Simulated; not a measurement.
```
Mn S
1.0
     5.60000    0.00000    0.00000
     0.00000    0.00000   -5.60000
     0.00000    5.60000    0.00000
Mn S
4 4
Direct
  0.50000 0.50000 0.00000
  0.00000 0.50000 0.50000
  0.00000 0.00000 0.00000
  0.50000 0.00000 0.50000
  0.75000 0.75000 0.25000
  0.25000 0.75000 0.75000
  0.25000 0.25000 0.25000
  0.75000 0.25000 0.75000
```

Space group F-43m; spin-polarised.

Method: DFT r2SCAN, scalar-relativistic, plane waves, PAW.

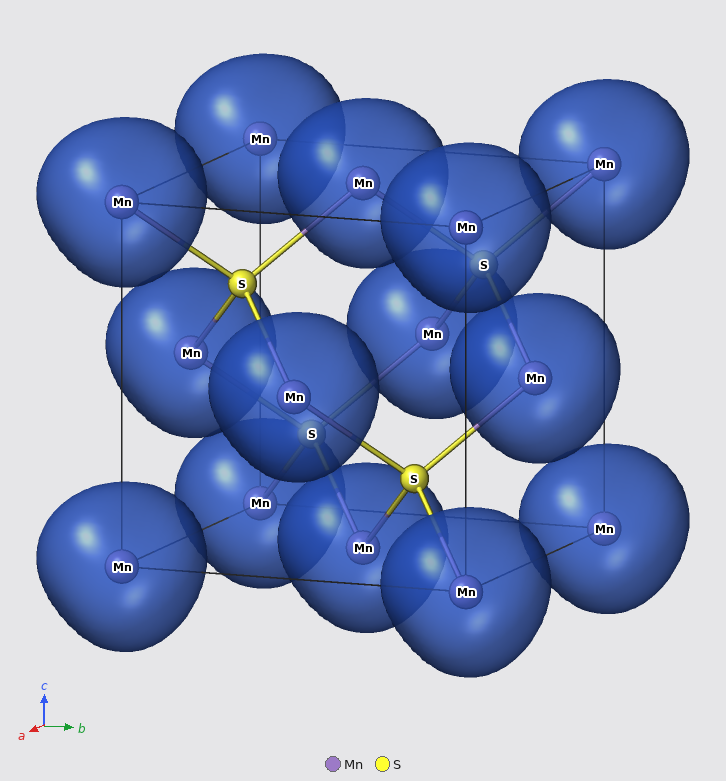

MnS. Isosurface of the spin density at +0.05 e/Å³ (blue), seen slightly off an axis. Sticks mark near contacts.

In a PAW calculation such maps are meaningful between the atoms, not at the nuclei.

Where is the spin, and how is it ordered?

The largest spin moments sit on Mn: +4.3 μB (×4) in one cell of 8 atoms, with smaller moments on other sites: S (up to +0.11 μB): parallel main moments, as they must be, since the calculation's own cell holds one magnetic site. The cell of the calculation (2 atoms) carries 5.0 μB of net spin moment.

Cost: a run of the r2SCAN single point behind this (2 atoms in its input) took 28 s (wall time) on one thread of Arm Neoverse V1, with a peak memory of 0.5 GiB. The host was shared, so the time is rough. The program was a development build.
